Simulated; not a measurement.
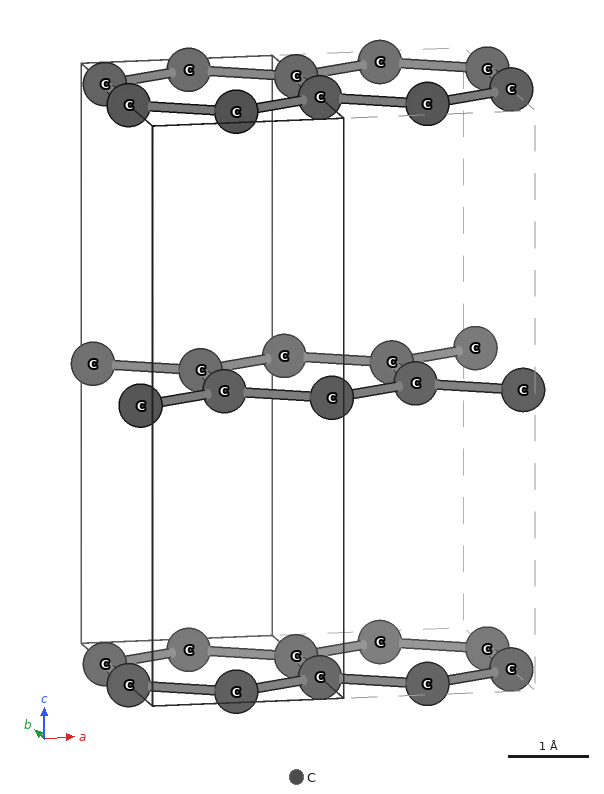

Drawn in the ball-and-stick manner and seen slightly off an axis. One conventional unit cell is drawn solid; the view covers 2×1×1 cells.

The element is carbon. The lattice is face-centred orthorhombic and the space group Fmmm (No. 69). The cell holds eight atoms. Each C has three C in a trigonal planar arrangement at about 1.4 Å. The contacts within bonding distance build C layers parallel to (001).

Origin of the cell: a structure listed in the Materials Project. It was relaxed at fixed volume with DFT PBE+D3(BJ), scalar-relativistic, plane waves, PAW.

Cost: the PBE+D3(BJ) fixed-volume relaxation behind this took 70 s (wall time) on one thread of AMD EPYC (Zen 3). Shared host; development build.
